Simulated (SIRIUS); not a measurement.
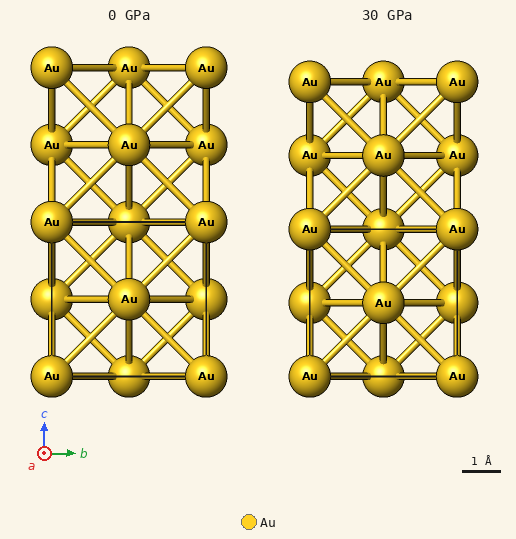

Solid Au (set up in Fm-3m), relaxed (cell and atoms) at several target pressures. The picture shows the first and the last member. Style: ball-and-stick. Shown: the conventional cell (4 times the calculation's cell), repeated 1 × 1 × 2 with one cell outlined, along the a axis. Lengths and directions refer to the drawn axes.

Computed with SIRIUS 7.12.0: PBE, dojo-sr-pbe-0.4.1-standard. Set-up: plane-wave cutoff 1054 eV; k-point mesh 6 × 6 × 6; occupations fermi-dirac; smearing width 0.05 eV; optimiser BFGS; no spin polarisation.

```
pressure (GPa)  volume (Å³/atom)  a (Å)
             0            18.045  4.164
             5            17.466  4.119
            10            16.988  4.081
            20                 ?      ?
            30            15.667  3.972
```

> Estimate the missing row from the others, and compare with the calculation.

Murnaghan's form V = V₀(1 + B′P/B₀)^(−1/B′), with V₀ = 18.045 Å³ from the row at zero pressure, fits the other rows with B₀ = 139 GPa and B′ = 5.58 (largest miss 0.005 Å³). At 20 GPa it gives 18.045 × (1 + 5.58 × 20/139)^(−1/5.58) = 16.236 Å³ per atom. The calculation gives 16.253 Å³/atom (a = 4.021 Å). The estimate is 0.017 Å³/atom too low. From the first member to the last: Au–Au 2.944 → 2.809 Å.

The whole series:

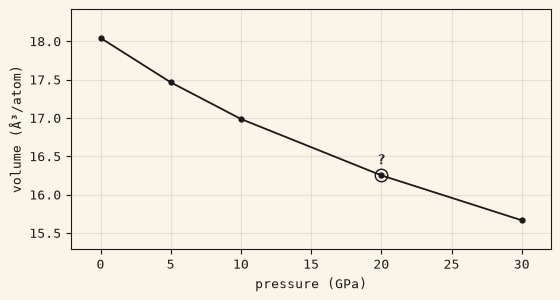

Whether another phase lies lower wasn't checked.

Cost: 5 timed runs behind this (PBE cell relaxation) needed 25 to 48 s of wall time each (median 35 s), on one thread of Intel Xeon Platinum 8259CL (Skylake/Cascade Lake). The hosts were shared with other jobs.
